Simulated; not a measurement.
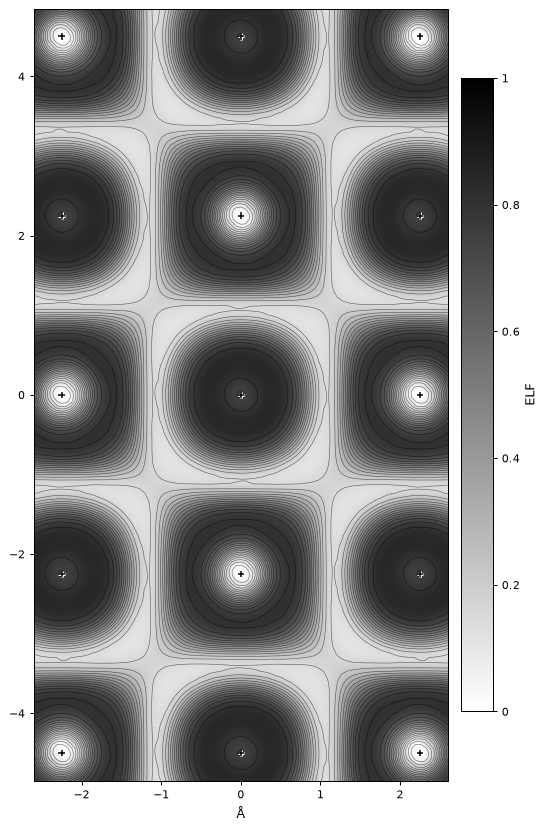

The electron localisation function on a plane through atoms (crosses mark nuclei in the plane).

All numbers below come from an electronic-structure code, DFT PBEsol, scalar-relativistic, plane waves, PAW.

Candidates:
A. Ir, a = 5.18 Å, b = 5.18 Å, c = 5.44 Å, α = 105.22°, β = 105.22°, γ = 116.66°. Space group P6₃/mmc; a cell that goes back to a database of computed crystals (as listed there, or changed since), not necessarily the ambient phase; computed without spin polarisation.
B. HfN, a = 4.50 Å, b = 4.50 Å, c = 4.50 Å, α = 90.00°, β = 90.00°, γ = 90.00°. Space group Fm-3m; a cell that goes back to a database of computed crystals (as listed there, or changed since), not necessarily the ambient phase; computed without spin polarisation.

> Which system is this?

Candidate B: HfN on the (100) plane of the conventional cell, which holds Hf and N. Hf–N (2.25 Å): the ELF peaks at about 0.80 in the valence shell of N, 0.6 Å from its nucleus, and drops to about 0.15 between the two atoms; no localised pair shows between them. Hf–Hf (3.18 Å): the ELF is about 0.15 at the midpoint; no localised pair shows between them.

Wall times: PBEsol cell relaxation (2 atoms), 22 s on one thread of Arm Neoverse V1; PBEsol single point (8 atoms), 32 s on 2 threads of Arm Neoverse V2. This isn't a like-for-like benchmark. The hosts were shared, and the program was a development build.
